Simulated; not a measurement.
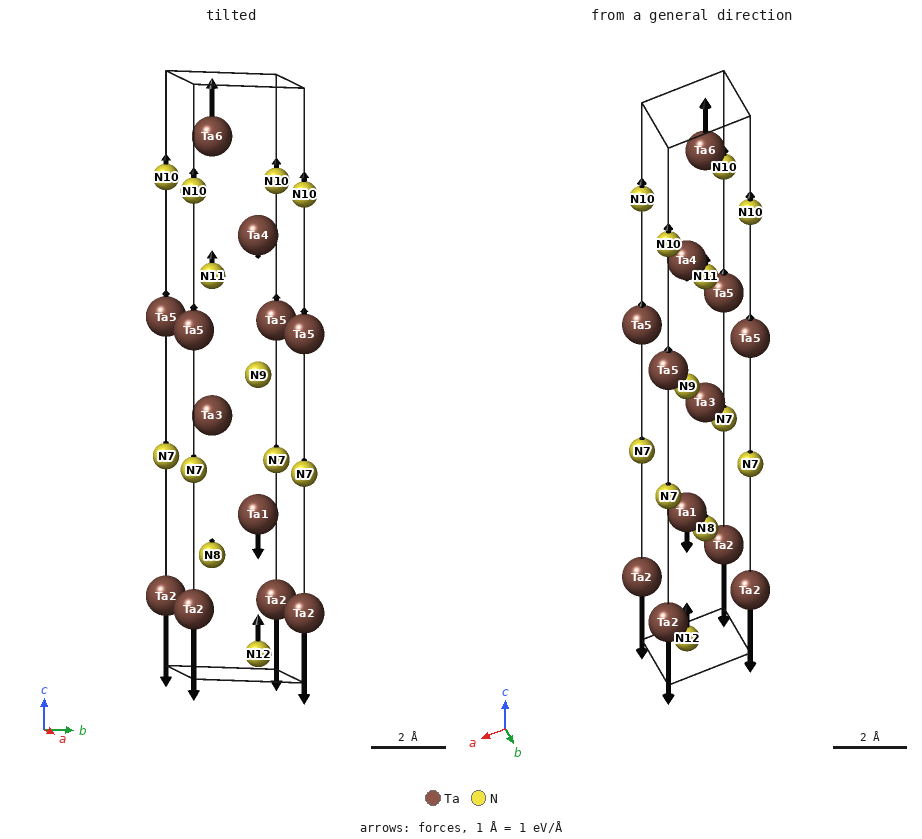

An orthographic spheres-only view of the structure, slightly off an axis and from a general direction. Thin lines show the simulation cell, with boundary atoms drawn in all their periodic places. The arrows are the computed forces on the atoms.

System: TaN. Computational set-up: DFT PBE, scalar-relativistic, plane waves, PAW, E_cut = 420 eV, 22×22×4 k-mesh, Gaussian smearing of 0.15 eV, no spin polarisation.

Q: Is the structure at a minimum of the energy?

A: No. The atoms still feel forces of up to about 2 eV/Å, far above a usual threshold of 0.01 to 0.03 eV/Å.

Q: Which atom carries the strongest force?

A: Ta2, about 2 eV/Å.

Origin of the cell: a structure as deposited in the Crystallography Open Database. The cell was then strained or its atoms displaced on purpose. An electronic-structure calculation with the program was run on it.

The PBE single point behind this (12 atoms in its input) needed 2 min of wall time on 2 threads of Intel Xeon at 2.5 GHz (Skylake/Cascade Lake), with a peak memory of 1.3 GiB. The host was shared, and the program was a development build.
